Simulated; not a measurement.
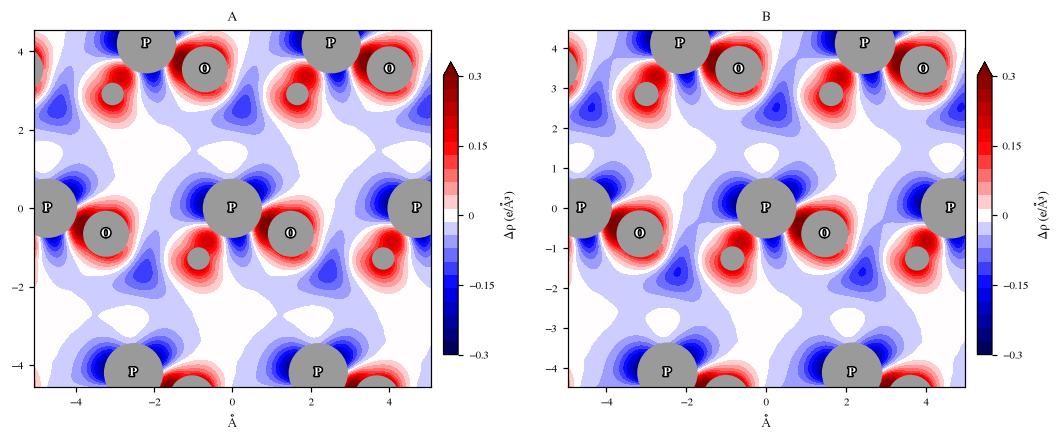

PNO: deformation density on the (110) plane of the conventional cell at two volumes, with the same fractional coordinates and one colour scale. Grey discs cover the cores. Panel A has 106 % of the volume of panel B.

Space group Cc; not relaxed (largest force 0.5 eV/Å). The cell comes from a database of computed structures, not from a measurement.

Level of theory: DFT PBE, scalar-relativistic, plane waves, PAW.

**What changes between the database cell and the scaled one?**

The pressure is 7.8 GPa in B and −3.5 GPa in A.
- Bader charges in B: P +3.70, N −2.13 and O −1.57 e; in A: P +3.61, N −2.08 and O −1.54 e.
- The rearranged charge is 0.32 e an atom in B and 0.31 e in A.
- The scaled cell isn't relaxed: forces reach 0.3 eV/Å.

Time and hardware: of two timed runs behind this (inputs of 6 atoms), the shorter needed 63 s of wall time and the longer 65 s, on 2 threads of Arm Neoverse N1. The hosts were shared, so the times are rough. The program was a development build.
